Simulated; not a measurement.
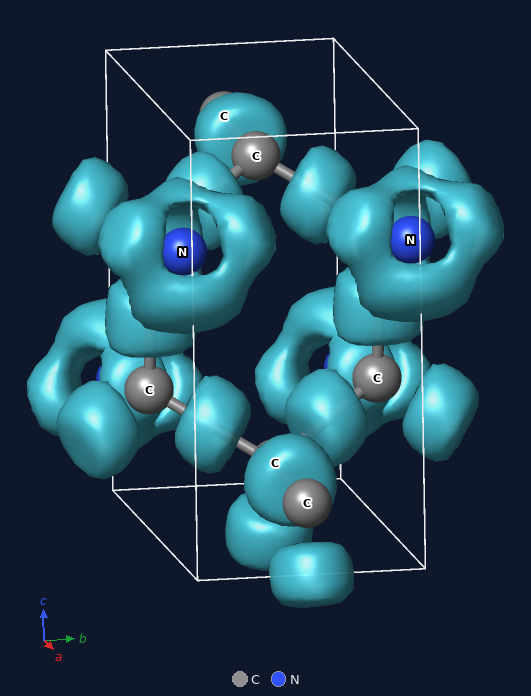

Figure. C₃N. Isosurface of the electron localisation function at 0.75 (cyan), seen slightly off an axis. Core shells and regions of very low density are left out. Sticks mark near contacts.

Space group P2/m; a cell that goes back to a database of computed crystals (as listed there, or changed since), not necessarily the ambient phase.

These are results of DFT PBE+D3(BJ), scalar-relativistic, plane waves, PAW, not measurements.

In a PAW calculation such maps are meaningful between the atoms, not at the nuclei.

What do the ELF domains correspond to?

At this value the surface marks out nine regions between bonded C–C atoms (shared pairs) and two regions on N in which the atom's valence shell and bonds are merged, counted in one cell of 8 atoms. Regions shared between cells count once. Profiles from the grid: C–N (1.43 Å): the ELF peaks at about 0.90 between the atoms, as expected for a shared electron pair. C–C (1.50 Å): the ELF peaks at about 0.95 between the atoms; a shared electron pair.

The PBE+D3(BJ) cell relaxation behind this (8 atoms in its input) needed 33 s of wall time on one thread of Intel Xeon 6975P-C (Granite Rapids), with a peak memory of 0.4 GiB. The host was shared with other jobs. The program was a development build.
